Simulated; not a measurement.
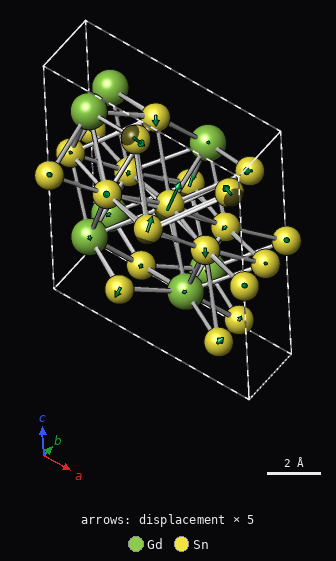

A relaxation of a defect cell of composition Gd$_{7}$Sn$_{16}$. The starting structure is drawn faded, the final one solid; green arrows show the displacements, magnified 5 times.

The picture is a ball-and-stick view of the cell of the calculation (origin shifted), seen slightly off an axis.

Atoms near the defect were shaken at random by about 0.03 Å in each direction, so part of the fall in energy undoes that.

All numbers below come from an electronic-structure code, DFT PBEsol, scalar-relativistic, plane waves, PAW.

Input
```yaml
crystal:
  lattice:
    - [0.0, 8.6125058991, 0.0]
    - [8.8455073913, 0.0, -0.006909699]
    - [-2.2161112952, -4.3062529495, -8.0787927699]
  atoms:
    - { symbol: Gd, position: [0.5267200596, 0.9507782577, 0.3034401193], spin: 7.69 }
    - { symbol: Gd, position: [0.0267200596, 0.4507782577, 0.3034401193], spin: 7.69 }
    - { symbol: Gd, position: [0.5267200596, 0.4507782577, 0.3034401193], spin: 7.69 }
    - { symbol: Gd, position: [0.9732799404, 0.0492217423, 0.6965598807], spin: 7.69 }
    - { symbol: Gd, position: [0.4732799404, 0.0492217423, 0.6965598807], spin: 7.69 }
    - { symbol: Gd, position: [0.9732799404, 0.5492217423, 0.6965598807], spin: 7.69 }
    - { symbol: Gd, position: [0.4732799404, 0.5492217423, 0.6965598807], spin: 7.69 }
    - { symbol: Sn, position: [0.877617077, 0.6261449317, 2.52292e-05] }
    - { symbol: Sn, position: [0.3764678856, 0.6257137969, 0.0029357713] }
    - { symbol: Sn, position: [0.8739708974, 0.1234570711, -0.0036443165] }
    - { symbol: Sn, position: [0.3764678856, 0.1257137969, 0.0029357713] }
    - { symbol: Sn, position: [0.1235321144, 0.3742862031, 0.9970642287] }
    - { symbol: Sn, position: [0.6235321144, 0.3742862031, 0.9970642287] }
    - { symbol: Sn, position: [0.1217290932, 0.8777129011, 1.0005211416] }
    - { symbol: Sn, position: [0.6230766842, 0.8670029978, 0.9963617698] }
    - { symbol: Sn, position: [0.1862615558, 0.2754421396, 0.6225272458] }
    - { symbol: Sn, position: [0.6887560832, 0.2820215756, 0.6275121664] }
    - { symbol: Sn, position: [0.1828140306, 0.7859027713, 0.6215310721] }
    - { symbol: Sn, position: [0.6887560832, 0.7820215756, 0.6275121664] }
    - { symbol: Sn, position: [0.8088860085, 0.7180234839, 0.3710566832] }
    - { symbol: Sn, position: [0.3082002098, 0.7159966047, 0.365300545] }
    - { symbol: Sn, position: [0.8158509724, 0.2097202816, 0.3760997568] }
    - { symbol: Sn, position: [0.3067201495, 0.2154883757, 0.3684851664] }
basis:
  ecutwfc: 420
  xc_grid: 2
kpoints:
  mp_grid: { grid: [3, 3, 3], shift: [0.0, 0.0, 0.0] }
hamiltonian:
  xc: pbesol
scf:
  occupations: { method: gaussian, width: 0.05 }
  lower_state_search: "off"
output:
  forces: true
  stress: false
  eigenvalues: true
  populations: true
  write_density: true
  write_potential: true
  elf: true
  volumetric_format: npy
magnetization:
  spin_polarized: true
relax:
  adjacent_minimum: "off"
  f_tol: 0.03
  max_steps: 40
```

Command:
```bash
dft run input.yaml --threads 8 --pin off --max-ram 14336MiB --backend cpu --events-out ev --progress --plain --runs-dir out
```

Which element moves most?

Tin: up to 0.27 Å, against 0.05 Å for gadolinium.

Describe the change and its energy.

Over 5 geometry steps the energy falls by 0.218 eV per cell of the calculation. The largest force component goes from 0.39 to 0.015 eV/Å. Sn10 moves most: 0.27 Å along [1 0 2]. By element the largest moves are Sn 0.27 Å, Gd 0.05 Å. The lattice vectors keep their values. Near-neighbour distances that change, for instance: Sn10–Sn22 3.739 → 3.427 Å, Sn10–Sn23 3.682 → 3.434 Å, Gd4–Sn10 3.237 → 3.454 Å, Sn8–Sn20 3.713 → 3.500 Å. Cost: 6.5 min on 8 threads of Intel(R) Xeon(R) 6975P-C (Granite Rapids), with other jobs on the host, peak memory 7 GiB.
